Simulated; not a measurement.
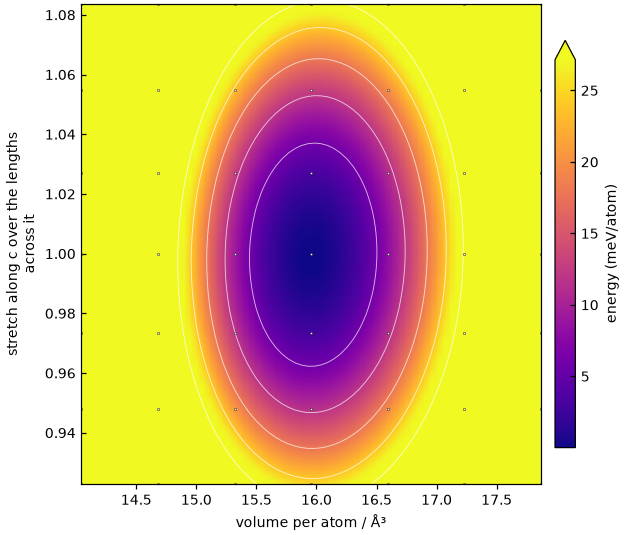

TiAl₂ (Cmmm, No. 65; 6 atoms in the cell). The energy is mapped over volume and the cell's shape. The first coordinate is: volume per atom; the second: stretch along c over the lengths across it, relative to the relaxed cell. Nothing is relaxed (fractional coordinates fixed). The scan uses a 7 × 7 grid. Points are written as (first, second). All energies are given in meV/atom relative to the lowest grid point. All numbers below come from DFT PBE, scalar-relativistic, plane waves, PAW. Settings: cutoff 520 eV, k-mesh 12×12×12, gaussian smearing 0.15 eV, no spin polarisation.

In the figure: a smooth colour map with a few white contour lines, dots at the grid points, one colour for all values above the top of the scale. Between grid points the surface is interpolated.

> Estimate the position of the minimum and the force constants in these coordinates.

The interpolated minimum is at volume per atom ≈ 15.96 Å³, the second coordinate ≈ 1.000. The curvatures there are about 0.26 eV/(Å³)² and 52 eV, with a cross term of about −0.1 eV/Å³ (per cell of 6 atoms). Round the minimum the two coordinates are nearly uncoupled.

PAW datasets: the set soft_1.

Run time: the run behind this (6 atoms in its input) needed 13 min (wall time) on 4 threads of Intel Xeon Platinum 8488C (Sapphire Rapids). Command: `dft run input.yaml --threads 4 --pin off --max-ram 8192MiB --backend cpu --events-out ev --progress --plain --runs-dir out`. The host was shared with other jobs. The program was a development build.
